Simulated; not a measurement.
# Single-point calculation, with input and output: ZrS

System: ZrS (slab, 10 atoms in the cell).
Method: DFT PBE, scalar-relativistic, plane waves, PAW, no spin polarisation.

The structure derives from an entry of the Crystallography Open Database. It belongs to a series of runs on one base structure; here: (1 0 0) slab cut from the bulk. Figures and captions count atoms from 1; the log counts them from 0 in places.

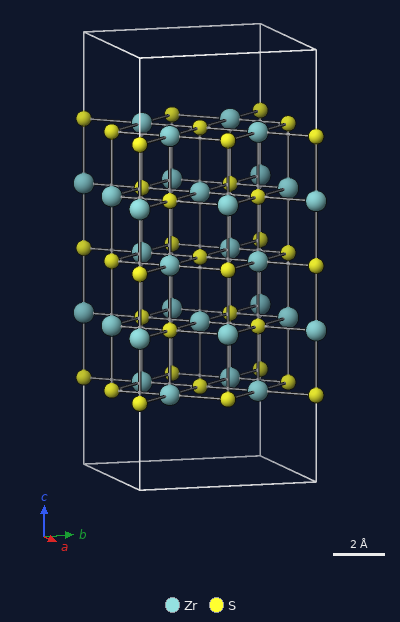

*The structure (ball-and-stick view of the 2 × 2 repeat of the cell, with the vacuum cut short, seen slightly off an axis). An atom can appear more than once, as a periodic image.*

Results in brief

- outcome: converged
- electrons treated: 90
- free energy: −25441.9920 eV
- work function, top face: 3.03 eV
- work function, bottom face: 3.03 eV
- Fermi energy: 6.154 eV
- gap on the k-point mesh: none (metallic)
- work function (upper face): 3.03 eV
- largest force (length of the vector): 1.903 eV/Å
- hardware: 1 thread of AMD EPYC (Zen 5), 32 GiB of memory available, shared host
- wall time: 19 s
- peak memory: 0.69 GiB

Notes

The program warns: the exchange-correlation potential is rough where the density is thin.

Input
```yaml
crystal:
  lattice:
    - [3.6971220901, 0.0, 0.0]
    - [0.0, 3.6971220901, 0.0]
    - [0.0, 0.0, 25.4570404032]
  atoms:
    - { symbol: Zr, position: [0.5, 0.5, 0.2946139803] }
    - { symbol: S, position: [0.0, 0.0, 0.2946139803] }
    - { symbol: Zr, position: [0.0, 0.0, 0.3973069902] }
    - { symbol: S, position: [0.5, 0.5, 0.3973069902] }
    - { symbol: Zr, position: [0.5, 0.5, 0.5] }
    - { symbol: S, position: [0.0, 0.0, 0.5] }
    - { symbol: Zr, position: [0.0, 0.0, 0.6026930098] }
    - { symbol: S, position: [0.5, 0.5, 0.6026930098] }
    - { symbol: Zr, position: [0.5, 0.5, 0.7053860197] }
    - { symbol: S, position: [0.0, 0.0, 0.7053860197] }
basis:
  ecutwfc: 420
kpoints:
  mp_grid: { grid: [9, 9, 1] }
hamiltonian:
  xc: pbe
scf:
  occupations: { method: gaussian, width: 0.1 }
output:
  forces: true
  stress: true
  eigenvalues: true
  write_density: true
  write_potential: true
  elf: true
  volumetric_format: npy
efield:
  axis: 3
  dipole_correction: true
  ramp_width: 0.04
```

Run as:
```bash
dft run input.yaml --threads 1 --pin off --max-ram 2560MiB --backend cpu --events-out ev --progress --plain --runs-dir out
```

Log
```
Engine: dft, x86_64-unknown-linux-gnu
Pseudopotentials: kind: paw
Pseudopotential: Zr, paw, valence charge 12, recommended cutoff 420 eV (normal), Zr.paw
Pseudopotential: S, paw, valence charge 6, recommended cutoff 420 eV (normal), S.paw
Functional definition: PBE
  parameter kappa = 0.804
  parameter beta = 0.06672455060314922
  exchange = pbe_x(kappa = kappa, mu = beta*pi^2/3)
  correlation = pbe_c(beta = beta)
Crystal: 10 atoms, lattice volume = 347.965 Å³
Basis set: ecut = 420 eV, 6805 PW (Γ), exchange–correlation on 50×50×360 points (8 copies of the dense FFT grid, shifted against one another)
Bands: 55, of which v1, the nominal top of the filled ones, is band 45 counted from 1 (44 counted from 0)
Symmetry: 8 space group operations
k-points: 15 of 81
Non-local potential: Zr, projectors of the file, l = 0: 3, l = 1: 2, l = 2: 2, l = 3: 2
Non-local potential: S, projectors of the file, l = 0: 2, l = 1: 2, l = 2: 2
PAW form: soft (Blöchl's): semilocal exchange-correlation on the pseudo side does not see the compensation charge
PAW one-centre angular grid: Zr, 590 points (default); XC on 64 Gauss nodes
PAW one-centre angular grid: S, 110 points (default); XC on 64 Gauss nodes
Initial density: superposition of atomic densities (neutral atoms: chi_scale 0, normalization atom), corrected by the library's trained network
Initial wavefunctions: pseudopotential atomic-orbital guess
Functional: x = pbe(κ = 0.804, μ = 0.2195149727645171), c = pbe(β = 0.06672455060314922)
SCF iter   1: F=—  HF=-25442.197371 eV  |F-HF|=—  |Δ(HF+E_count)|=         —  Δρ=8.62e-3  dr2=6.31e0  ethr=1.77e-3  p=0.000 e·Å  D=9.00e-14 V/Å  ΔV_dip=-0.00 eV  dr2_dipole=1.03e-8  V_vac-E_F(+/−)=3.37/3.37 eV  ⟨swp⟩=8.7  Hψ=3745  notcnv=0
efield: sawtooth ramp at fractional position 0.9800 (placed from the atoms, in the widest stretch of the axis that holds none; the zero of the levels goes with the place), width 0.0400; the density the first Hamiltonian is built on has a dipole p = 0.000 e·Å; the dipole correction subtracts the counter field D = 9.00e-14 V/Å, which shifts the + side's vacuum level by -0.00 eV against the − side's; the planar-averaged density in the ramp window peaks in size at 6.2e-5 e/Å³
preconditioner: auto → LDOS  [metal: Δε(μ)=0.063 eV  Ē_g=7.631 eV  σ=0.100 eV  W_gap=0.33  n_scr=60 (ndim 8)  ℏωp=14.1 eV  f_vac=0.435  D(μ)=7.37/eV (n_scr^D=42)  β→1.0]
SCF iter   2: F=—  HF=-25441.995890 eV  |F-HF|=—  |Δ(HF+E_count)|=   2.01e-1  Δρ=2.68e-3  dr2=5.50e-2  ethr=1.77e-3  p=-0.000 e·Å  D=-1.07e-5 V/Å  ΔV_dip=0.00 eV  dr2_dipole=4.84e-6  V_vac-E_F(+/−)=3.10/3.10 eV  ⟨swp⟩=7.6  Hψ=5560  notcnv=0
automatic band count: the SCF goes on with 65 bands, as 55 were too few: the levels above may hold too much charge
SCF iter   3: F=—  HF=-25441.996523 eV  |F-HF|=—  |Δ(HF+E_count)|=   6.32e-4  Δρ=1.37e-3  dr2=3.97e-2  ethr=6.11e-5  p=-0.000 e·Å  D=-1.27e-5 V/Å  ΔV_dip=0.00 eV  dr2_dipole=5.15e-6  V_vac-E_F(+/−)=3.10/3.10 eV  ⟨swp⟩=2.0  Hψ=1795  notcnv=0  defer=25
SCF iter   4: F=—  HF=-25441.992741 eV  |F-HF|=—  |Δ(HF+E_count)|=   3.78e-3  Δρ=3.96e-4  dr2=5.17e-3  ethr=4.41e-5  p=-0.000 e·Å  D=-7.09e-6 V/Å  ΔV_dip=0.00 eV  dr2_dipole=9.26e-7  V_vac-E_F(+/−)=3.06/3.06 eV  ⟨swp⟩=2.0  Hψ=958  notcnv=0  defer=25
SCF iter   5: F=—  HF=-25441.992477 eV  |F-HF|=—  |Δ(HF+E_count)|=   2.64e-4  Δρ=1.07e-4  dr2=1.66e-4  ethr=5.74e-6  p=-0.000 e·Å  D=-3.02e-6 V/Å  ΔV_dip=0.00 eV  dr2_dipole=3.20e-8  V_vac-E_F(+/−)=3.05/3.05 eV  ⟨swp⟩=1.9  Hψ=862  notcnv=0  defer=25
SCF iter   6: F=—  HF=-25441.992448 eV  |F-HF|=—  |Δ(HF+E_count)|=   2.93e-5  Δρ=2.89e-5  dr2=7.22e-6  ethr=1.84e-7  p=-0.000 e·Å  D=-8.91e-7 V/Å  ΔV_dip=0.00 eV  dr2_dipole=3.76e-11  V_vac-E_F(+/−)=3.04/3.04 eV  ⟨swp⟩=2.3  Hψ=1446  notcnv=0  defer=25
SCF iter   7: F=—  HF=-25441.992025 eV  |F-HF|=—  |Δ(HF+E_count)|=   4.23e-4  Δρ=9.84e-6  dr2=5.55e-7  ethr=8.02e-9  p=-0.000 e·Å  D=-1.96e-7 V/Å  ΔV_dip=0.00 eV  dr2_dipole=6.31e-11  V_vac-E_F(+/−)=3.03/3.03 eV  ⟨swp⟩=2.3  Hψ=1446  notcnv=0  defer=22
SCF iter   8: F=-25441.992025 eV  HF=-25441.992025 eV  |F-HF|=2.29e-8  |Δ(HF+E_count)|=   4.45e-8  Δρ=3.02e-6  dr2=7.08e-8  ethr=1.11e-10  p=-0.000 e·Å  D=-6.09e-8 V/Å  ΔV_dip=0.00 eV  dr2_dipole=2.19e-13  V_vac-E_F(+/−)=3.03/3.03 eV  ⟨swp⟩=18.0  Hψ=8277  notcnv=0
SCF 1 converged in 8 iterations: F = -25441.992025 eV  dr2 = 7.08e-8
  greatest PAW one-centre occupation: 0.996 electrons in one spin orbital (limit 2), on the Zr atom at site 8 (counted from 0), in its partial waves of l = 0
```

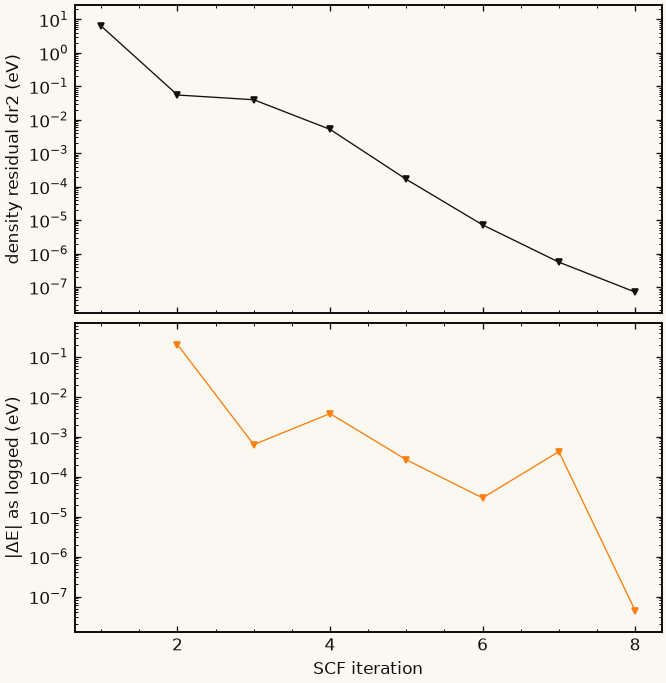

*Convergence of the self-consistent field: density residual dr2 and size of the energy change against the SCF iteration.*

The residual falls at every step.

```
WARN: The output density's exchange-correlation potential varies sharply where the density is thin. Do not read a vacuum level from v_tot or v_xc, or from such a field of the output density. On a cell that repeats whose density bears no net charge and no dipole along the vacuum's axis use v_es (v_loc + v_h of the components); under efield.dipole_correction with no amplitude use v_es + v_field, which holds any external_charges[].barrier, or the levels of the report's work_function block, which leave it out; under a non-zero efield.amplitude the vacuum is tilted and has no level; on a cell that repeats and bears such a dipole with no correction it is tilted too, and efield.dipole_correction with no amplitude gives each side of its ramp a level where efield: is served; in a cell that repeats whose density bears a net charge (total_charge, or a fill off its count) it is curved and has none; of a slab under crystal.periodic whose density bears no net charge use v_es, which has a level on each side, short of where the two are joined; of another it falls or rises all the way out and has none; of a slab beside external_charges read slab_vacuum_level instead, which it has where they leave it neutral. The grid or the basis barely resolves most such structure, and the values can differ between equally converged runs; as a rule a tighter scf.convergence.dr2_threshold does not remove it. Where the density itself ripples (under the LDA too) a higher basis.ecutwfc lessens it. The files hold the spikes' plane waves up to the density's cutoff. Files: v_tot_of_output_density and the like, and their columns of v_z.tsv (output.write_potential); v_xc_of_output_density and the like, and their columns of v_comp_z.tsv (output.write_potential_components). Measured: with its Gaussian average of σ = 0.25 Å subtracted twice, the exchange-correlation potential is over 0.1 eV at 3005 of the grid points where the equally averaged density (valence and model cores) is under 1e-3 e/Å³, and 0.976 eV at the most among them, at an averaged density of 8.1e-7 e/Å³. The input density's (outcome.potential() and, of a run that writes arrays, v_tot and v_xc) is over 0.1 eV, so measured, at 1579 points of its own thin density, 0.820 eV at the most. See output.write_potential in the manual, Limitations
SCF converged after 8 iterations
Free energy (F): -25441.992025 eV
Harris-Foulkes:  -25441.992025 eV  (|F-HF|=2.29e-8)
Internal energy: -25441.949897 eV  (E = F + TS)
E sigma→0 (E₀):  -25441.970961 eV
Entropy (-TS):   -0.042128 eV (-4.213 meV/atom)
Fermi energy:    6.154230 eV
Dipole field:    D = -0.000001 V/Å  (p = -0.000001 e·Å, saw-weighted, corrected)
Work function:   Φ+ = 3.0344 eV   Φ− = 3.0344 eV
Levels:          The Fermi level and band energies are counted from a zero that moves with the ramp; work functions are not
--- Per-component energies (eV) ---
  E_band       = -1114.753808
  E_kinetic    = 2216.760898
  E_local      = -58803.096842  (includes V_loc(G=0)·N_el)
  E_nonlocal   = 539.540807
  E_hartree    = 28380.499721
  E_xc         = -1301.228238
  E_vxc        = -1402.458486  (∫ρ·V_xc dr)
  E_paw        = -17772.128005  (= ΣΔE_a)
  E_vpaw       = -426.523393  (= ΣTr[D̂ρ^β])
  E_aug_tail   = 0.000136  (compensation charges beyond the density's cutoff)
  E_efield     = 0.000000  (sawtooth field / dipole correction)
  E_vefield    = 0.000000  (∫n·V_field dr)
  E_ewald      = 21297.701626
  E_smearing   = -0.042128  (= −TS)
  E_closure    = -0.000000  (closes the sum)
  Σ components = -25441.992025   (vs F -25441.992025, Δ=0.00e0)
--- Forces (eV/Å), atoms counted from 1 ---
  atom   1  Zr     0.00000000     0.00000000     1.90256724
  atom   2  S      0.00000000     0.00000000    -1.30546333
  atom   3  Zr    -0.00000000     0.00000000    -0.05006776
  atom   4  S     -0.00000000     0.00000000    -0.62032571
  atom   5  Zr    -0.00000000     0.00000000     0.00000063
  atom   6  S     -0.00000000     0.00000000     0.00000063
  atom   7  Zr    -0.00000000     0.00000000     0.05006681
  atom   8  S      0.00000000     0.00000000     0.62032471
  atom   9  Zr     0.00000000     0.00000000    -1.90256630
  atom  10  S      0.00000000     0.00000000     1.30546353
  max |Σ_I F_I| component: 4.61e-7 eV/Å
--- Stress (GPa, compression-positive) ---
       -1.673325       0.000000       0.000000
        0.000000      -1.673325       0.000000
        0.000000       0.000000      -1.262013
  P = ⅓ Tr σ = -1.5362 GPa (-15.362 kbar)
--- Band table (eV; the first three rows and the last of 15) ---
  k-point 0: bands = ["-43.9623", "-43.9623", "-43.8113", "-43.6888", "-43.6875", "-22.0832", "-22.0807", "-21.9954", "-21.9704", "-21.9704", "-21.9702", "-21.9702", "-21.8601", "-21.8601", "-21.7866", "-21.7449", "-21.7449", "-21.7328", "-21.7314", "-21.7314", "-9.5864", "-9.2337", "-8.9090", "-8.6822", "-8.6539", "-0.3436", "-0.3195", "0.3846", "1.1999", "1.6965", "1.6965", "1.7771", "1.7771", "2.0583", "2.0583", "2.0732", "2.4375", "2.4375", "2.6504", "2.6504", "2.8415", "3.1886", "3.6579", "4.2167", "4.6563", "5.2605", "5.2605", "5.5058", "5.5843", "5.7988", "6.0631", "6.1974", "6.1974", "6.3743", "6.3902", "6.6211", "7.2024", "7.2289", "7.2289", "7.5964", "8.0288", "8.1512", "8.1512", "8.5418", "8.5418"]
  k-point 1: bands = ["-43.9612", "-43.9612", "-43.8100", "-43.6877", "-43.6866", "-22.0805", "-22.0802", "-22.0089", "-21.9954", "-21.9823", "-21.9673", "-21.9672", "-21.8923", "-21.8560", "-21.7799", "-21.7658", "-21.7473", "-21.7424", "-21.7303", "-21.7296", "-9.4829", "-9.1368", "-8.8294", "-8.5986", "-8.5711", "-0.3732", "-0.3690", "0.3286", "0.9683", "1.1791", "1.2545", "1.4529", "1.5120", "1.5944", "1.7090", "1.7508", "1.9806", "2.0757", "2.0789", "2.2101", "3.4569", "3.7574", "4.1636", "4.6518", "5.0354", "5.2686", "5.2842", "5.6685", "5.9944", "6.1569", "6.3967", "6.3979", "6.5145", "6.7354", "6.8442", "7.1108", "7.1809", "7.4005", "7.6062", "8.0793", "8.1010", "8.1721", "8.4608", "8.4929", "8.5212"]
  k-point 2: bands = ["-43.9585", "-43.9585", "-43.8069", "-43.6851", "-43.6843", "-22.0820", "-22.0787", "-22.0608", "-22.0552", "-21.9949", "-21.9594", "-21.9593", "-21.9572", "-21.8452", "-21.8190", "-21.7991", "-21.7465", "-21.7361", "-21.7352", "-21.7277", "-9.2019", "-8.8769", "-8.6279", "-8.3749", "-8.3541", "-0.6247", "-0.5971", "0.0827", "0.0831", "0.5570", "0.5584", "0.8603", "0.8915", "0.9542", "0.9762", "1.1497", "1.2651", "1.4186", "1.4772", "1.7345", "4.5016", "4.7566", "5.0861", "5.4120", "5.4900", "5.5194", "5.7212", "6.0563", "6.2048", "6.2635", "6.8286", "7.0567", "7.2130", "7.6675", "7.8636", "7.9812", "8.0712", "8.1537", "8.3184", "8.3275", "8.3331", "8.4268", "8.4636", "9.0735", "9.1314"]
  k-point 14: bands = ["-43.9450", "-43.9450", "-43.7925", "-43.6715", "-43.6715", "-22.1097", "-22.1092", "-22.1077", "-22.1066", "-22.0394", "-22.0390", "-22.0104", "-22.0083", "-21.9359", "-21.8781", "-21.8671", "-21.8551", "-21.8518", "-21.7694", "-21.7641", "-8.8103", "-8.7150", "-8.6519", "-8.2851", "-8.2512", "-0.1884", "-0.0777", "-0.0394", "0.0919", "0.1452", "0.5042", "0.5180", "0.6175", "0.8333", "1.0314", "1.2127", "1.2973", "1.5465", "1.7167", "2.0112", "3.3645", "3.5780", "4.5411", "4.6297", "5.9055", "5.9441", "6.7185", "7.3173", "7.3276", "7.3322", "7.3702", "7.9831", "8.0227", "8.2856", "8.2880", "8.4640", "8.4732", "8.5028", "8.5951", "8.5988", "8.7104", "8.7877", "8.9865", "9.0239", "9.0993"]
```

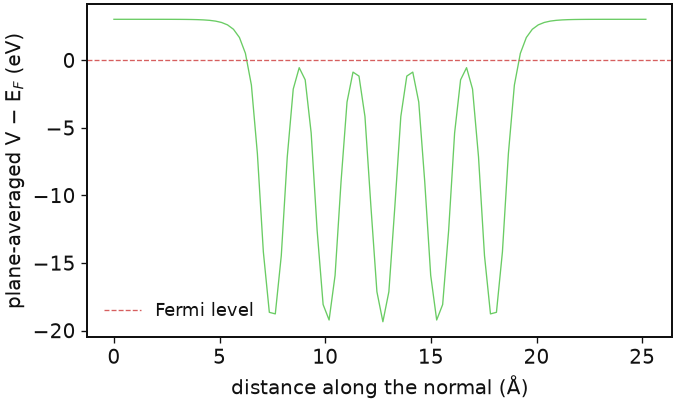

*Plane average of the electrostatic potential energy of an electron across the cell, from the Fermi level.*

The vacuum level lies 3.03 eV above the Fermi level.

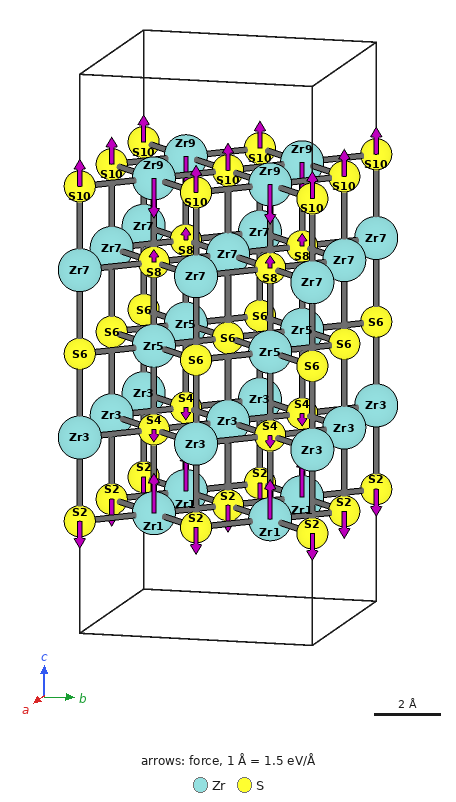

*Forces on the atoms as pink arrows (ball-and-stick view of the 2 × 2 repeat of the cell, with the vacuum cut short, seen slightly off an axis; atoms are numbered from 1 in the order of the input); the smallest are left out.*

The largest act on Zr1, Zr9 (1.90 eV/Å); S2, S10 (1.31 eV/Å); S4, S8 (0.62 eV/Å). The geometry is not a stationary point of this energy.

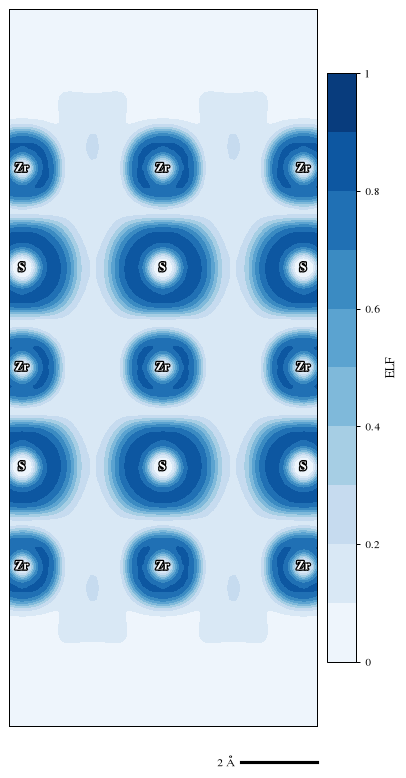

*Electron localisation function on the (100) plane of the calculation cell, a cut from vacuum to vacuum.*

Zr–S (2.61 Å): the ELF is about 0.25 at the midpoint (no shared pair; the contact is polar). The strong features right at Zr lie inside the PAW spheres (semicore, d or f shells) and say nothing about bonding. The plotted fields are those of the smooth pseudo-waves, so they aren't physical inside the PAW spheres.

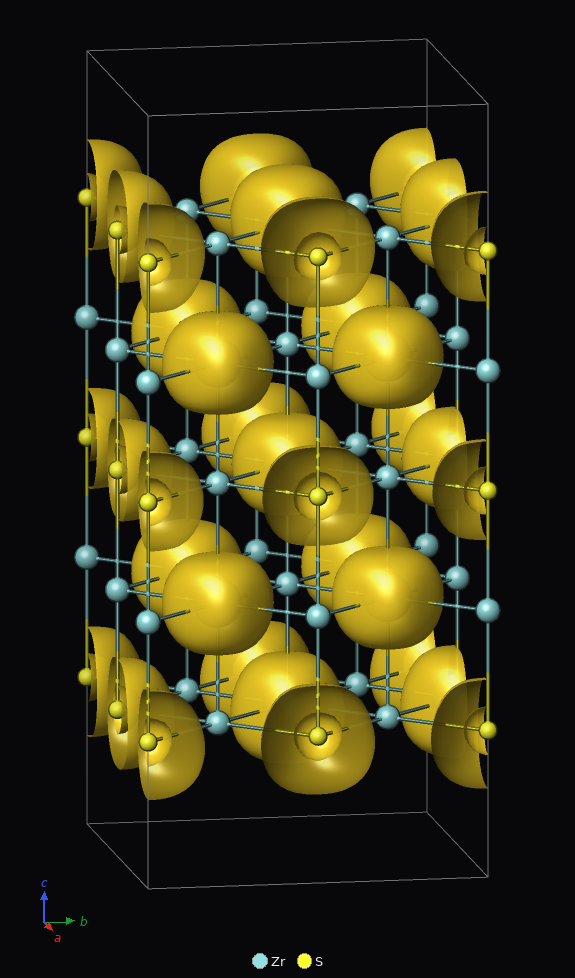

*Isosurface of the ELF at 0.65 (yellow), seen slightly off an axis. Core shells and regions of very low density are left out. Sticks mark near contacts.*

Profiles from the grid: Zr–S (2.61 Å): the ELF is about 0.25 at the midpoint (no shared pair; the contact is polar).
